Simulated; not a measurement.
ScAs: several calculations on one system

**1. Relaxation**

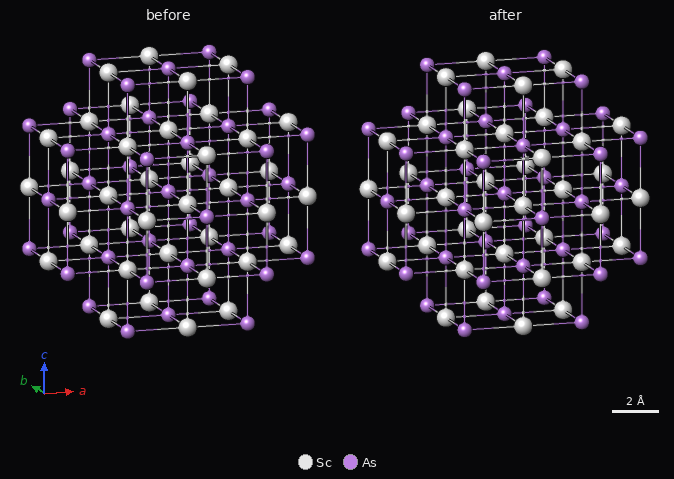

The structure of a crystal of ScAs (set up in Fm-3m) before (left) and after (right) a relaxation, at one scale.

Style: ball-and-stick. Shown: the conventional cell (4 times the calculation's cell), slightly off an axis. Lengths and directions refer to the drawn axes.

Theory: DFT LDA, scalar-relativistic, plane waves, PAW.

Input file:
```yaml
crystal:
  lattice:
    - [0.0, 2.74112739, 2.74112739]
    - [2.74112739, 0.0, 2.74112739]
    - [2.74112739, 2.74112739, 0.0]
  atoms:
    - { symbol: Sc, position: [0.0, 0.0, 0.0] }
    - { symbol: As, position: [0.5, 0.5, 0.5] }
basis:
  ecutwfc: 420
kpoints:
  mp_grid: { grid: [14, 14, 14] }
hamiltonian:
  xc: lda
scf:
  occupations: { method: gaussian, width: 0.1 }
output:
  forces: true
  stress: true
  eigenvalues: true
relax:
  adjacent_minimum: "off"
  f_tol: 0.005
  max_steps: 80
  cell: { stress_tol: 0.05 }
```

Launched with:
```bash
dft run input.yaml --threads 4 --pin off --max-ram 8192MiB --backend cpu --events-out ev --progress --plain --runs-dir out
```

### Describe what moved and what it gained.

No atom moves by more than 0.005 Å relative to the cell. The drawn cell changes as follows: a = b = c 5.482 → 5.355 Å (−2.3 %); the volume changes by −6.8 %. Among the contacts that change: Sc1–As2 2.741 → 2.677 Å. The space group stays Fm-3m (No. 225). The energy falls by 28.5 meV per atom in 3 accepted moves (4 points after the start). All forces vanish by symmetry, so only the cell relaxes. The pressure goes from −6.10 to −0.05 GPa. At 1 point the geometry stayed and the basis and grid were re-selected for the new cell (energy shift of 0.2 meV per atom at most each time).

**2. Relaxation**

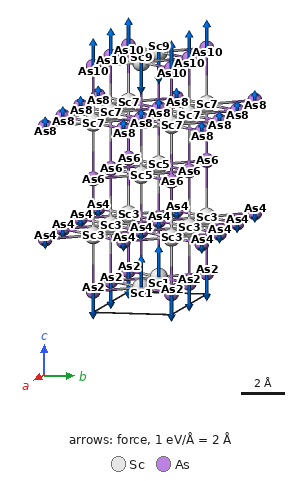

Starting geometry of a slab of composition ScAs (cut from the Fm-3m phase) with the computed forces as blue arrows. Style: ball-and-stick. Shown: the 2 × 1 repeat of the cell, outlined in the plane, without the vacuum, slightly off an axis.

Case: (1 0 0) slab, atoms relaxed. The slab is the (1 0 0) face of ScAs.

Computed with an electronic-structure code, DFT LDA, scalar-relativistic, plane waves, PAW.

Input file:
```yaml
crystal:
  lattice:
    - [3.7863966999, 0.0, 0.0]
    - [0.0, 3.7863966999, 0.0]
    - [0.0, 0.0, 25.709547131]
  atoms:
    - { symbol: Sc, position: [0.5, 0.5, 0.2917204244] }
    - { symbol: As, position: [0.0, 0.0, 0.2917204244] }
    - { symbol: Sc, position: [0.0, 0.0, 0.3958602122] }
    - { symbol: As, position: [0.5, 0.5, 0.3958602122] }
    - { symbol: Sc, position: [0.5, 0.5, 0.5] }
    - { symbol: As, position: [0.0, 0.0, 0.5] }
    - { symbol: Sc, position: [0.0, 0.0, 0.6041397878] }
    - { symbol: As, position: [0.5, 0.5, 0.6041397878] }
    - { symbol: Sc, position: [0.5, 0.5, 0.7082795756] }
    - { symbol: As, position: [0.0, 0.0, 0.7082795756] }
basis:
  ecutwfc: 420
kpoints:
  mp_grid: { grid: [9, 9, 1] }
hamiltonian:
  xc: lda
scf:
  occupations: { method: gaussian, width: 0.1 }
output:
  forces: true
  eigenvalues: true
  write_density: true
  write_potential: true
  elf: true
  volumetric_format: npy
relax:
  adjacent_minimum: "off"
  f_tol: 0.02
  max_steps: 60
efield:
  axis: 3
  dipole_correction: true
  ramp_width: 0.04
```

Run as
```bash
dft run input.yaml --threads 4 --pin off --max-ram 8192MiB --backend cpu --events-out ev --progress --plain --runs-dir out
```

Q: What follows when this structure is relaxed?

A: It isn't relaxed: the largest force vector, on Sc atoms, is 0.77 eV/Å. The atoms end up moving mostly along the starting forces (cosine between the two patterns 0.93). The largest moves relative to the layer's centre, 0.096 Å, are those of Sc1 and Sc9. Sc9 goes along the normal (−c). By element the largest moves are Sc 0.096 Å, As 0.091 Å. The lattice vectors keep their values. Near-neighbour distances that change, for instance: As2–Sc3 2.677 → 2.761 Å, As8–Sc9 2.677 → 2.595 Å, As4–Sc5 2.677 → 2.664 Å, As6–Sc7 2.677 → 2.685 Å. Among the angles between lasting bonds that change: Sc1–As2–Sc1 180.0° → 172.0°, As2–Sc1–As2 180.0° → 172.0°, As2–Sc1–As4 90.0° → 94.0°. The energy falls by 0.133 eV per cell of the calculation in 4 geometry steps. The largest force component goes from 0.77 to 0.002 eV/Å.

**3. A change**

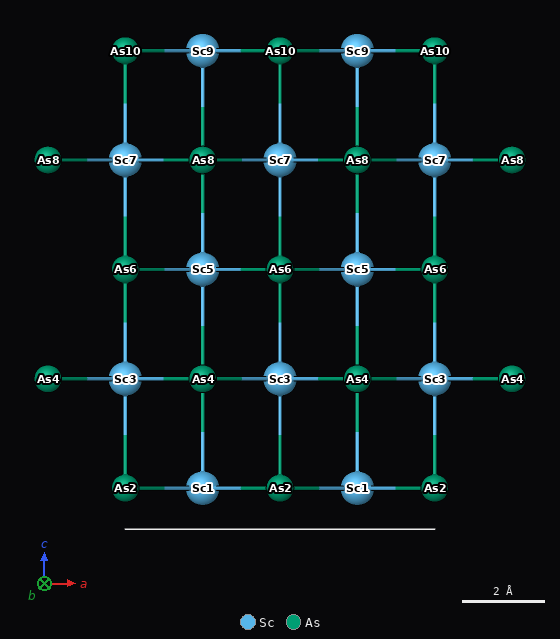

This is a (1 0 0) slab of ScAs as cut from the relaxed bulk. Style: ball-and-stick. Shown: the 2 × 1 repeat of the cell, outlined in the plane, without the vacuum, along the b axis.

These are results of DFT LDA, scalar-relativistic, plane waves, PAW, not measurements. Set-up: plane-wave cutoff 420 eV; occupations gaussian; smearing width 0.1 eV; no spin polarisation. The k-mesh is chosen for each cell (9×9×13, 9×9×1).

Now this is done to it. The atoms of the slab are relaxed at the bulk's in-plane cell.

Input

The input is the one shown above.

Q: What is the effect?

A: The surface energy (mean of the two faces) falls from 0.96 to 0.88 J/m². The top spacing, between the ScAs and ScAs planes, goes from 2.68 to 2.68 Å (0.0 %), the bottom one (ScAs to ScAs) from 2.68 to 2.68 Å (0.0 %). The top plane rumples by 0.19 Å. The lattice vectors keep their values. The largest moves relative to the layer's centre, 0.096 Å, are those of Sc1 and Sc9. Sc9 goes along the normal (−c). By element the largest moves are Sc 0.096 Å, As 0.091 Å. Among the bonded contacts that change: As–Sc 2.677 → 2.595 to 2.761 Å.

Drawn alike, the variant:

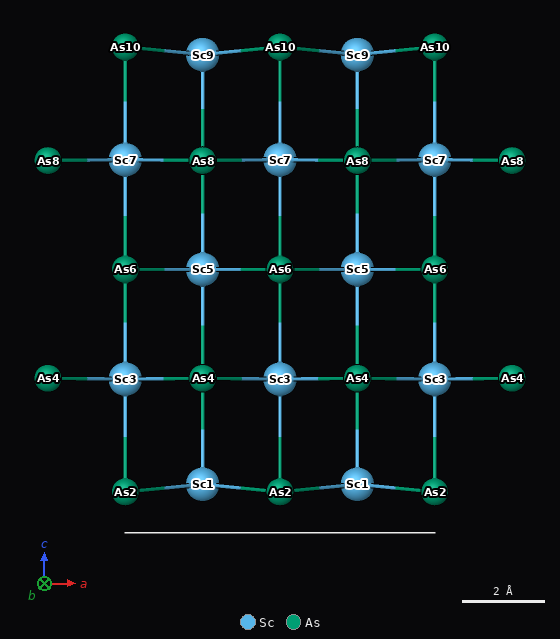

Wall time of the runs, where recorded: LDA single point (2 runs, 2 to 10 atoms), 3.1 to 17 s each on 4 threads of Intel Xeon at 2.7 GHz; LDA cell relaxation (2 atoms), 23 s on 4 threads of Intel Xeon at 2.5 GHz (Skylake/Cascade Lake); LDA relaxation (10 atoms), 71 s on 4 threads of Intel Xeon at 2.7 GHz. Each time covers all that its run computed. The hosts were shared with other jobs. The program was a development build.
